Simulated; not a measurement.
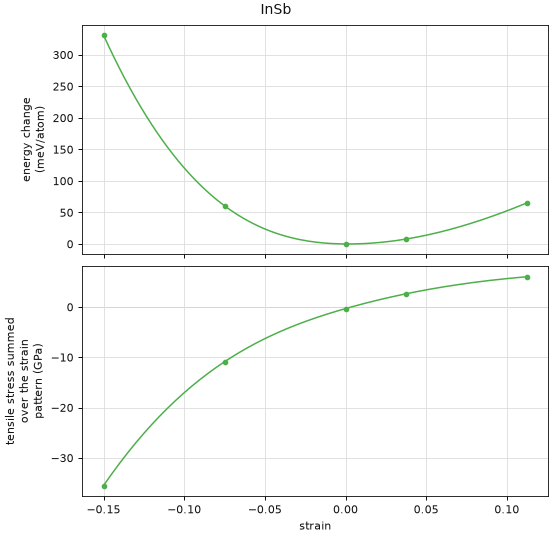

How it was computed, with an electronic-structure code: homogeneous strain of a crystal along one Voigt pattern with engineering shear, fractional coordinates fixed, by plane-wave density functional theory with PAW datasets, free energies less that of the undisturbed cell; scalar-relativistic. Level: PBEsol, no spin polarisation.

| setting | value |
| --- | --- |
| wave cutoff | 420 eV |
| k mesh | 12×12×10 |
| occupations | Gaussian |
| smearing width | 0.15 eV |
| k shift | (0, 0, 0) (mesh steps) |
| start | relaxed |
| strain pattern | (0, 1, 0, 0, 0, 0) (xx yy zz yz xz xy with engineering shear) |

Starting cell:
```
CELL_PARAMETERS angstrom
3.00497 -3.17352 0.00000
3.00497 3.17352 0.00000
0.00000 0.00000 5.60571
ATOMIC_POSITIONS crystal
In 0.35622 0.64378 0.25000
In 0.64378 0.35622 0.75000
Sb 0.84474 0.15526 0.25000
Sb 0.15526 0.84474 0.75000
```

Energy change and tensile stress summed over the strain pattern against strain for InSb, space group Cmcm (No. 63).

The energy rises on both sides of the starting structure, which is therefore the lowest of these points. The energy change is 331 meV/atom at strain −0.1500 and 65 meV/atom at 0.1125; the lowest computed point is at strain 0.0000 (0 meV/atom), and no other minimum shows among the points. The tensile stress summed over the strain pattern rises from −35.5 GPa at strain −0.1500 to 6.0 GPa at 0.1125, and changes sign near 0.004.

Run times: 5 of the runs behind this (PBEsol single point; inputs of 4 atoms) needed 48 to 67 s of wall time each (median 56 s), on one thread of Arm Neoverse V1. Launch command: `dft run input.yaml --threads 1 --pin off --max-ram 2560MiB --backend cpu --events-out ev --progress --plain --runs-dir out`. The hosts were shared, so the times are rough. The program was a development build.
